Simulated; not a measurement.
# Run report: TiNi, single-point calculation (part 2 of 3)

Continued. System: TiNi (Pm-3m, 2 atoms in the cell). Method: DFT, r2SCAN, all-electron LAPW, scalar-relativistic, spin-polarised; 11×11×11 k-mesh, Fermi–Dirac smearing of 0.05 eV, collinear spins. The structure derives from a Materials Project entry. It belongs to a series of runs on one base structure; here: free moments, LAPW.

Geometry of the input (Å; fractional positions):
```
2.9881  0.0000  0.0000
0.0000  2.9881  0.0000
0.0000  0.0000  2.9881
Ti 0.5000  0.5000  0.5000
Ni 0.0000  0.0000  0.0000
```

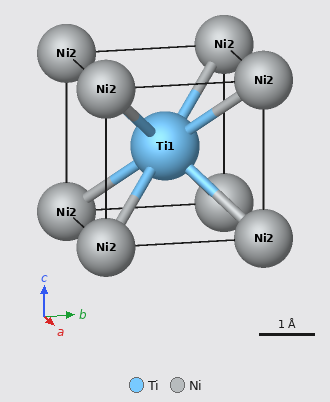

The input geometry (ball-and-stick view of the cell of the calculation, seen slightly off an axis; atoms are numbered from 1 in the order of the input).

## Output, continued
```
SCF iter   1: F=-64620.800542 eV  HF=-64629.865028 eV  |F-HF|=9.06e0  |Δ(HF+E_count)|=         —  Δρ=6.67e-2 (↑5.16e-2 ↓6.67e-2)  dr2=3.53e0  dr2_τ=2.15e0  dr2_m=4.06e-1  M=0.689 μB ∫|m|=0.689 μB  β_m=0.30  ethr=1.18e-2  ⟨swp⟩=2.0  Hψ=15951  notcnv=0
preconditioner: auto → none  [metal: Δε(μ)=0.012 eV  Ē_g=7.834 eV  σ=0.050 eV  W_gap=0.06  n_scr=6 (ndim 8)  ℏωp=26.9 eV  f_vac=0.000  D(μ)=2.09/eV (n_scr^D=26)  sad-step TF]
SCF iter   2: F=-64592.258200 eV  HF=-64631.058500 eV  |F-HF|=3.88e1  |Δ(HF+E_count)|=    1.19e0  Δρ=7.25e-2 (↑5.03e-2 ↓7.25e-2)  dr2=6.28e0  dr2_τ=8.14e0  dr2_m=3.07e-2  M=1.907 μB ∫|m|=1.924 μB  β_m=0.30  ethr=1.18e-2  ⟨swp⟩=2.1  Hψ=7286  notcnv=0  κ⁻¹=1.0e0(r=1)
SCF iter   3: F=-64627.354714 eV  HF=-64628.950625 eV  |F-HF|=1.60e0  |Δ(HF+E_count)|=    2.11e0  Δρ=3.68e-2 (↑2.34e-2 ↓3.68e-2)  dr2=7.15e-1  dr2_τ=6.49e-1  dr2_m=1.40e-1  M=0.962 μB ∫|m|=0.970 μB  β_m=0.30  ethr=1.18e-2  ⟨swp⟩=2.0  Hψ=7282  notcnv=0  κ⁻¹=1.5e-3(r=2)
iter 4 solved again at ethr=3.78e-6 eV; its pass at ethr=2.38e-3 eV (dr2=1.13e-3 eV) is discarded
SCF iter   4: F=-64628.902408 eV  HF=-64628.873508 eV  |F-HF|=2.89e-2  |Δ(HF+E_count)|=   7.71e-2  Δρ=1.24e-2 (↑1.24e-2 ↓1.10e-2)  dr2=1.14e-3  dr2_τ=9.85e-2  dr2_m=3.28e-2  M=1.180 μB ∫|m|=1.194 μB  β_m=0.30  ethr=3.78e-6  ⟨swp⟩=2.2  Hψ=11982  notcnv=0  κ⁻¹=2.2e-5(r=3)
SCF iter   5: F=-64628.851875 eV  HF=-64628.926207 eV  |F-HF|=7.43e-2  |Δ(HF+E_count)|=         —  Δρ=1.47e-2 (↑1.07e-2 ↓1.47e-2)  dr2=3.48e-2  dr2_τ=1.37e-1  dr2_m=3.57e-2  M=1.027 μB ∫|m|=1.044 μB  β_m=0.30  ethr=3.78e-6  ⟨swp⟩=3.0  Hψ=7855  notcnv=0  κ⁻¹=1.2e-6(r=4)
the basis was enlarged: its passes take 6.2 MiB over the memory plan, 2 of 2 planned eigensolver slots
SCF iter   6: F=-64628.958095 eV  HF=-64628.939457 eV  |F-HF|=1.86e-2  |Δ(HF+E_count)|=   1.32e-2  Δρ=8.25e-3 (↑8.25e-3 ↓7.29e-3)  dr2=8.97e-4  dr2_τ=4.82e-2  dr2_m=1.47e-2  M=1.062 μB ∫|m|=1.081 μB  β_m=0.30  ethr=3.78e-6  ⟨swp⟩=3.0  Hψ=7284  notcnv=0  κ⁻¹=5.4e-7(r=5)
SCF iter   7: F=-64628.960478 eV  HF=-64628.952493 eV  |F-HF|=7.99e-3  |Δ(HF+E_count)|=   1.30e-2  Δρ=7.87e-3 (↑6.52e-3 ↓7.87e-3)  dr2=2.57e-3  dr2_τ=4.90e-2  dr2_m=1.24e-2  M=1.002 μB ∫|m|=1.022 μB  β_m=0.30  ethr=2.99e-6  ⟨swp⟩=2.4  Hψ=6722  notcnv=0  κ⁻¹=1.2e-8(r=6)
SCF iter   8: F=-64628.968379 eV  HF=-64628.961057 eV  |F-HF|=7.32e-3  |Δ(HF+E_count)|=   8.56e-3  Δρ=6.29e-3 (↑5.31e-3 ↓6.29e-3)  dr2=1.20e-3  dr2_τ=3.48e-2  dr2_m=8.12e-3  M=0.978 μB ∫|m|=0.999 μB  β_m=0.30  ethr=2.99e-6  ⟨swp⟩=2.1  Hψ=6673  notcnv=0  κ⁻¹=6.9e-9(r=7)
SCF iter   9: F=-64628.958404 eV  HF=-64628.968097 eV  |F-HF|=9.69e-3  |Δ(HF+E_count)|=   7.04e-3  Δρ=6.27e-3 (↑4.09e-3 ↓6.27e-3)  dr2=5.21e-3  dr2_τ=3.11e-2  dr2_m=6.15e-3  M=0.948 μB ∫|m|=0.968 μB  β_m=1.20  ethr=2.99e-6  ⟨swp⟩=2.0  Hψ=6663  notcnv=0
Mixer restart at iter 9: flushing history
spin-set hold released at iteration 9 (site moments contracting): the magnetisation degrees of freedom join the quasi-Newton model from the next iteration; the mixer history was flushed
SCF iter  10: F=-64628.884031 eV  HF=-64628.987254 eV  |F-HF|=1.03e-1  |Δ(HF+E_count)|=   1.92e-2  Δρ=3.92e-3 (↑3.92e-3 ↓2.71e-3)  dr2=1.95e-2  dr2_τ=2.34e-2  dr2_m=9.58e-5  M=0.906 μB ∫|m|=0.926 μB  β_m=1.20  ethr=2.99e-6  ⟨swp⟩=3.0  Hψ=7488  notcnv=0  κ⁻¹=1.0e0(r=1)
SCF iter  11: F=-64628.797597 eV  HF=-64628.996898 eV  |F-HF|=1.99e-1  |Δ(HF+E_count)|=   9.64e-3  Δρ=6.95e-3 (↑3.55e-3 ↓6.95e-3)  dr2=4.51e-2  dr2_τ=4.42e-2  dr2_m=1.28e-3  M=0.843 μB ∫|m|=0.860 μB  β_m=1.20  ethr=2.99e-6  ⟨swp⟩=3.0  Hψ=7588  notcnv=0  κ⁻¹=4.8e-2(r=2)
SCF iter  12: F=-64628.983011 eV  HF=-64628.983560 eV  |F-HF|=5.49e-4  |Δ(HF+E_count)|=   1.33e-2  Δρ=1.09e-3 (↑5.59e-4 ↓1.09e-3)  dr2=4.69e-4  dr2_τ=7.62e-4  dr2_m=1.16e-4  M=0.825 μB ∫|m|=0.840 μB  β_m=1.20  ethr=2.99e-6  ⟨swp⟩=3.0  Hψ=7263  notcnv=0  κ⁻¹=6.3e-4(r=3)
SCF iter  13: F=-64628.984701 eV  HF=-64628.984504 eV  |F-HF|=1.97e-4  |Δ(HF+E_count)|=   9.44e-4  Δρ=3.79e-4 (↑3.79e-4 ↓3.57e-4)  dr2=2.91e-5  dr2_τ=7.53e-5  dr2_m=2.28e-5  M=0.790 μB ∫|m|=0.802 μB  β_m=1.20  ethr=1.56e-6  ⟨swp⟩=2.7  Hψ=6746  notcnv=0  κ⁻¹=3.6e-5(r=4)
SCF iter  14: F=-64628.984723 eV  HF=-64628.984916 eV  |F-HF|=1.93e-4  |Δ(HF+E_count)|=   4.12e-4  Δρ=3.81e-4 (↑3.74e-4 ↓3.81e-4)  dr2=1.19e-4  dr2_τ=9.49e-5  dr2_m=1.60e-5  M=0.761 μB ∫|m|=0.772 μB  β_m=1.20  ethr=9.71e-8  ⟨swp⟩=3.0  Hψ=7425  notcnv=0  κ⁻¹=1.7e-5(r=5)
SCF iter  15: F=-64628.985228 eV  HF=-64628.985219 eV  |F-HF|=8.46e-6  |Δ(HF+E_count)|=   3.04e-4  Δρ=1.71e-4 (↑1.71e-4 ↓1.64e-4)  dr2=6.94e-6  dr2_τ=2.27e-5  dr2_m=4.89e-6  M=0.718 μB ∫|m|=0.727 μB  β_m=1.20  ethr=9.71e-8  ⟨swp⟩=3.0  Hψ=7630  notcnv=0  κ⁻¹=4.0e-6(r=6)
SCF iter  16: F=-64628.985300 eV  HF=-64628.985291 eV  |F-HF|=9.06e-6  |Δ(HF+E_count)|=   7.20e-5  Δρ=1.05e-4 (↑1.05e-4 ↓8.62e-5)  dr2=1.11e-6  dr2_τ=3.50e-6  dr2_m=1.62e-6  M=0.698 μB ∫|m|=0.707 μB  β_m=1.20  ethr=2.31e-8  ⟨swp⟩=3.0  Hψ=7458  notcnv=0  κ⁻¹=1.4e-6(r=7)
SCF iter  17: F=-64628.985340 eV  HF=-64628.985337 eV  |F-HF|=3.39e-6  |Δ(HF+E_count)|=   4.53e-5  Δρ=7.23e-5 (↑7.23e-5 ↓6.10e-5)  dr2=5.27e-7  dr2_τ=3.08e-6  dr2_m=9.36e-7  M=0.678 μB ∫|m|=0.687 μB  β_m=1.20  ethr=3.70e-9  ⟨swp⟩=3.1  Hψ=7895  notcnv=0  κ⁻¹=4.9e-7(r=8)
SCF iter  18: F=-64628.985363 eV  HF=-64628.985361 eV  |F-HF|=1.88e-6  |Δ(HF+E_count)|=   2.44e-5  Δρ=6.30e-5 (↑6.30e-5 ↓5.50e-5)  dr2=2.49e-7  dr2_τ=1.92e-6  dr2_m=8.07e-7  M=0.663 μB ∫|m|=0.672 μB  β_m=1.20  ethr=1.76e-9  ⟨swp⟩=3.4  Hψ=7998  notcnv=0  κ⁻¹=1.8e-7(r=8)
SCF iter  19: F=-64628.985386 eV  HF=-64628.985383 eV  |F-HF|=2.41e-6  |Δ(HF+E_count)|=   2.21e-5  Δρ=6.78e-5 (↑6.78e-5 ↓6.14e-5)  dr2=1.09e-7  dr2_τ=1.54e-6  dr2_m=9.83e-7  M=0.645 μB ∫|m|=0.653 μB  β_m=1.20  ethr=8.29e-10  ⟨swp⟩=3.9  Hψ=8360  notcnv=0  κ⁻¹=5.2e-7(r=8)
SCF iter  20: F=-64628.985368 eV  HF=-64628.985367 eV  |F-HF|=1.20e-6  |Δ(HF+E_count)|=   1.58e-5  Δρ=7.84e-5 (↑7.84e-5 ↓7.03e-5)  dr2=3.83e-7  dr2_τ=2.45e-6  dr2_m=1.30e-6  M=0.659 μB ∫|m|=0.667 μB  β_m=1.20  ethr=3.65e-10  ⟨swp⟩=3.9  Hψ=8411  notcnv=0  κ⁻¹=1.6e-5(r=8)
SCF iter  21: F=-64628.985352 eV  HF=-64628.985350 eV  |F-HF|=1.65e-6  |Δ(HF+E_count)|=   1.71e-5  Δρ=8.81e-5 (↑8.81e-5 ↓8.22e-5)  dr2=4.08e-7  dr2_τ=3.53e-6  dr2_m=1.72e-6  M=0.671 μB ∫|m|=0.680 μB  β_m=1.20  ethr=3.65e-10  ⟨swp⟩=3.9  Hψ=8280  notcnv=0  κ⁻¹=6.4e-5(r=8)
SCF iter  22: F=-64628.985370 eV  HF=-64628.985369 eV  |F-HF|=1.01e-6  |Δ(HF+E_count)|=   1.88e-5  Δρ=7.58e-5 (↑7.58e-5 ↓7.01e-5)  dr2=3.71e-7  dr2_τ=2.54e-6  dr2_m=1.25e-6  M=0.658 μB ∫|m|=0.666 μB  β_m=1.20  ethr=3.65e-10  ⟨swp⟩=3.9  Hψ=8374  notcnv=0  κ⁻¹=2.2e-5(r=8)
SCF iter  23: F=-64628.985437 eV  HF=-64628.985436 eV  |F-HF|=8.56e-7  |Δ(HF+E_count)|=   6.72e-5  Δρ=8.43e-5 (↑8.43e-5 ↓7.66e-5)  dr2=6.05e-7  dr2_τ=3.24e-6  dr2_m=1.51e-6  M=0.601 μB ∫|m|=0.609 μB  β_m=1.20  ethr=3.65e-10  ⟨swp⟩=4.3  Hψ=9659  notcnv=0  κ⁻¹=2.2e-4(r=8)
SCF iter  24: F=-64628.985324 eV  HF=-64628.985322 eV  |F-HF|=1.61e-6  |Δ(HF+E_count)|=   1.14e-4  Δρ=1.09e-4 (↑1.09e-4 ↓1.01e-4)  dr2=9.57e-7  dr2_τ=5.54e-6  dr2_m=2.56e-6  M=0.687 μB ∫|m|=0.696 μB  β_m=1.20  ethr=3.65e-10  ⟨swp⟩=4.7  Hψ=9920  notcnv=0  κ⁻¹=2.8e-4(r=8)
SCF iter  25: F=-64628.985460 eV  HF=-64628.985459 eV  |F-HF|=1.12e-6  |Δ(HF+E_count)|=   1.36e-4  Δρ=1.00e-4 (↑1.00e-4 ↓9.14e-5)  dr2=8.36e-7  dr2_τ=4.64e-6  dr2_m=2.14e-6  M=0.586 μB ∫|m|=0.593 μB  β_m=1.20  ethr=3.65e-10  ⟨swp⟩=4.8  Hψ=10013  notcnv=0  κ⁻¹=1.4e-4(r=8)
SCF iter  26: F=-64628.985343 eV  HF=-64628.985342 eV  |F-HF|=4.82e-7  |Δ(HF+E_count)|=   1.16e-4  Δρ=9.32e-5 (↑9.32e-5 ↓8.44e-5)  dr2=8.98e-7  dr2_τ=3.96e-6  dr2_m=1.81e-6  M=0.676 μB ∫|m|=0.685 μB  β_m=1.20  ethr=3.65e-10  ⟨swp⟩=4.7  Hψ=9945  notcnv=0  κ⁻¹=9.2e-5(r=8)
SCF iter  27: F=-64628.985404 eV  HF=-64628.985404 eV  |F-HF|=1.61e-7  |Δ(HF+E_count)|=   6.18e-5  Δρ=6.87e-5 (↑6.87e-5 ↓6.18e-5)  dr2=5.33e-7  dr2_τ=2.14e-6  dr2_m=9.73e-7  M=0.627 μB ∫|m|=0.635 μB  β_m=1.20  ethr=3.65e-10  ⟨swp⟩=4.2  Hψ=9604  notcnv=0  κ⁻¹=4.8e-5(r=8)
SCF iter  28: F=-64628.985838 eV  HF=-64628.985864 eV  |F-HF|=2.63e-5  |Δ(HF+E_count)|=   4.60e-4  Δρ=3.29e-4 (↑3.29e-4 ↓2.95e-4)  dr2=1.93e-5  dr2_τ=4.94e-5  dr2_m=2.12e-5  M=0.457 μB ∫|m|=0.462 μB  β_m=1.20  ethr=3.65e-10  ⟨swp⟩=4.9  Hψ=10530  notcnv=0  κ⁻¹=6.4e-7(r=8)
SCF iter  29: F=-64628.985354 eV  HF=-64628.985355 eV  |F-HF|=3.40e-7  |Δ(HF+E_count)|=   5.09e-4  Δρ=8.52e-5 (↑8.52e-5 ↓7.75e-5)  dr2=9.20e-7  dr2_τ=3.37e-6  dr2_m=1.50e-6  M=0.668 μB ∫|m|=0.677 μB  β_m=1.20  ethr=3.65e-10  ⟨swp⟩=5.0  Hψ=10747  notcnv=0  κ⁻¹=3.0e-7(r=8)
SCF iter  30: F=-64628.985162 eV  HF=-64628.985157 eV  |F-HF|=4.59e-6  |Δ(HF+E_count)|=   1.98e-4  Δρ=2.62e-4 (↑2.62e-4 ↓2.41e-4)  dr2=6.43e-6  dr2_τ=3.21e-5  dr2_m=1.46e-5  M=0.735 μB ∫|m|=0.745 μB  β_m=1.20  ethr=3.65e-10  ⟨swp⟩=4.5  Hψ=9806  notcnv=0  κ⁻¹=2.4e-7(r=8)
SCF iter  31: F=-64628.985315 eV  HF=-64628.985315 eV  |F-HF|=2.24e-7  |Δ(HF+E_count)|=   1.58e-4  Δρ=1.20e-4 (↑1.20e-4 ↓1.10e-4)  dr2=1.56e-6  dr2_τ=6.71e-6  dr2_m=3.03e-6  M=0.690 μB ∫|m|=0.699 μB  β_m=1.20  ethr=3.65e-10  ⟨swp⟩=4.2  Hψ=9602  notcnv=0  κ⁻¹=3.2e-7(r=8)
SCF iter  32: F=-64628.985339 eV  HF=-64628.985338 eV  |F-HF|=9.41e-7  |Δ(HF+E_count)|=   2.31e-5  Δρ=9.61e-5 (↑9.61e-5 ↓8.90e-5)  dr2=7.82e-7  dr2_τ=4.38e-6  dr2_m=1.99e-6  M=0.679 μB ∫|m|=0.687 μB  β_m=1.20  ethr=3.65e-10  ⟨swp⟩=3.9  Hψ=8293  notcnv=0  κ⁻¹=1.8e-7(r=8)
SCF iter  33: F=-64628.985332 eV  HF=-64628.985330 eV  |F-HF|=1.25e-6  |Δ(HF+E_count)|=   7.34e-6  Δρ=1.02e-4 (↑1.02e-4 ↓9.47e-5)  dr2=8.31e-7  dr2_τ=4.95e-6  dr2_m=2.26e-6  M=0.683 μB ∫|m|=0.691 μB  β_m=1.20  ethr=3.65e-10  ⟨swp⟩=3.0  Hψ=7736  notcnv=0  κ⁻¹=8.0e-9(r=8)
SCF iter  34: F=-64628.985365 eV  HF=-64628.985364 eV  |F-HF|=1.06e-6  |Δ(HF+E_count)|=   3.35e-5  Δρ=7.37e-5 (↑7.37e-5 ↓6.89e-5)  dr2=3.22e-7  dr2_τ=2.64e-6  dr2_m=1.20e-6  M=0.661 μB ∫|m|=0.670 μB  β_m=1.20  ethr=3.65e-10  ⟨swp⟩=4.0  Hψ=8984  notcnv=0  κ⁻¹=8.0e-9(r=8)
SCF iter  35: F=-64628.985268 eV  HF=-64628.985266 eV  |F-HF|=2.22e-6  |Δ(HF+E_count)|=   9.80e-5  Δρ=1.65e-4 (↑1.65e-4 ↓1.52e-4)  dr2=2.45e-6  dr2_τ=1.28e-5  dr2_m=5.83e-6  M=0.709 μB ∫|m|=0.718 μB  β_m=1.20  ethr=3.65e-10  ⟨swp⟩=4.2  Hψ=9608  notcnv=0  κ⁻¹=8.4e-9(r=8)
SCF iter  36: F=-64628.985069 eV  HF=-64628.985058 eV  |F-HF|=1.10e-5  |Δ(HF+E_count)|=   2.08e-4  Δρ=3.38e-4 (↑3.38e-4 ↓3.12e-4)  dr2=9.83e-6  dr2_τ=5.39e-5  dr2_m=2.45e-5  M=0.751 μB ∫|m|=0.761 μB  β_m=1.20  ethr=3.65e-10  ⟨swp⟩=4.2  Hψ=9590  notcnv=0  κ⁻¹=5.5e-9(r=8)
SCF iter  37: F=-64628.985314 eV  HF=-64628.985313 eV  |F-HF|=1.02e-6  |Δ(HF+E_count)|=   2.55e-4  Δρ=1.20e-4 (↑1.20e-4 ↓1.11e-4)  dr2=1.36e-6  dr2_τ=6.83e-6  dr2_m=3.10e-6  M=0.691 μB ∫|m|=0.700 μB  β_m=1.20  ethr=3.65e-10  ⟨swp⟩=4.5  Hψ=9739  notcnv=0  κ⁻¹=4.0e-9(r=8)
SCF iter  38: F=-64628.985382 eV  HF=-64628.985382 eV  |F-HF|=8.17e-7  |Δ(HF+E_count)|=   6.88e-5  Δρ=6.59e-5 (↑6.59e-5 ↓6.15e-5)  dr2=2.66e-7  dr2_τ=2.10e-6  dr2_m=9.57e-7  M=0.647 μB ∫|m|=0.655 μB  β_m=1.20  ethr=3.65e-10  ⟨swp⟩=4.1  Hψ=9565  notcnv=0  κ⁻¹=5.2e-9(r=8)
SCF iter  39: F=-64628.985388 eV  HF=-64628.985387 eV  |F-HF|=7.89e-7  |Δ(HF+E_count)|=   5.18e-6  Δρ=6.48e-5 (↑6.48e-5 ↓6.05e-5)  dr2=2.58e-7  dr2_τ=2.03e-6  dr2_m=9.26e-7  M=0.643 μB ∫|m|=0.651 μB  β_m=1.20  ethr=3.65e-10  ⟨swp⟩=3.0  Hψ=7766  notcnv=0  κ⁻¹=2.5e-9(r=8)
SCF iter  40: F=-64628.985394 eV  HF=-64628.985393 eV  |F-HF|=7.79e-7  |Δ(HF+E_count)|=   6.31e-6  Δρ=6.43e-5 (↑6.43e-5 ↓6.01e-5)  dr2=2.53e-7  dr2_τ=2.00e-6  dr2_m=9.13e-7  M=0.637 μB ∫|m|=0.645 μB  β_m=1.20  ethr=3.65e-10  ⟨swp⟩=3.0  Hψ=7857  notcnv=0  κ⁻¹=1.1e-9(r=8)
SCF iter  41: F=-64628.985398 eV  HF=-64628.985398 eV  |F-HF|=7.83e-7  |Δ(HF+E_count)|=   4.46e-6  Δρ=6.46e-5 (↑6.46e-5 ↓6.03e-5)  dr2=2.56e-7  dr2_τ=2.02e-6  dr2_m=9.21e-7  M=0.633 μB ∫|m|=0.641 μB  ethr=3.65e-10  ⟨swp⟩=3.0  Hψ=7696  notcnv=0
Mixer restart at iter 41: flushing history
iteration 41: the SCF's residuals had fallen too slowly under its mixing. It goes on by minimising its free energy, and can end on another state than longer mixing would; under `scf.algorithm: density_mixing` no SCF does so, but by `scf.convergence.dm_fallback`
SCF iter  42: F=-64628.985446 eV  HF=-64628.985444 eV  |F-HF|=2.00e-6  |Δ(HF+E_count)|=   4.66e-5  Δρ=5.45e-5 (↑3.23e-5 ↓5.45e-5)  dr2=4.69e-7  dr2_τ=1.97e-6  dr2_m=4.20e-7  M=0.593 μB ∫|m|=0.601 μB  ethr=3.65e-10  ⟨swp⟩=4.0  Hψ=9386  notcnv=0
SCF iter  43: F=-64628.987993 eV  HF=-64628.988032 eV  |F-HF|=3.89e-5  |Δ(HF+E_count)|=   2.59e-3  Δρ=9.77e-5 (↑9.77e-5 ↓6.47e-5)  dr2=4.73e-6  dr2_τ=6.00e-5  dr2_m=8.57e-7  M=0.101 μB ∫|m|=0.102 μB  ethr=3.65e-10  ⟨swp⟩=5.2  Hψ=11164  notcnv=0
SCF iter  44: F=-64628.988220 eV  HF=-64628.988221 eV  |F-HF|=9.76e-7  |Δ(HF+E_count)|=   1.89e-4  Δρ=3.52e-5 (↑3.52e-5 ↓3.02e-5)  dr2=5.58e-7  dr2_τ=3.64e-7  dr2_m=1.35e-7  M=0.010 μB ∫|m|=0.011 μB  ethr=3.65e-10  ⟨swp⟩=4.3  Hψ=9385  notcnv=0
```

The run behind this (2 atoms in its input) took 5.6 min (wall time) on one thread of Arm Neoverse V1, with a peak memory of 0.75 GiB. Command: `dft run input.yaml --threads 1 --pin off --max-ram 3072MiB --backend cpu --events-out ev --progress --plain --runs-dir out`. The host was shared, so the time is rough. The program was a development build.
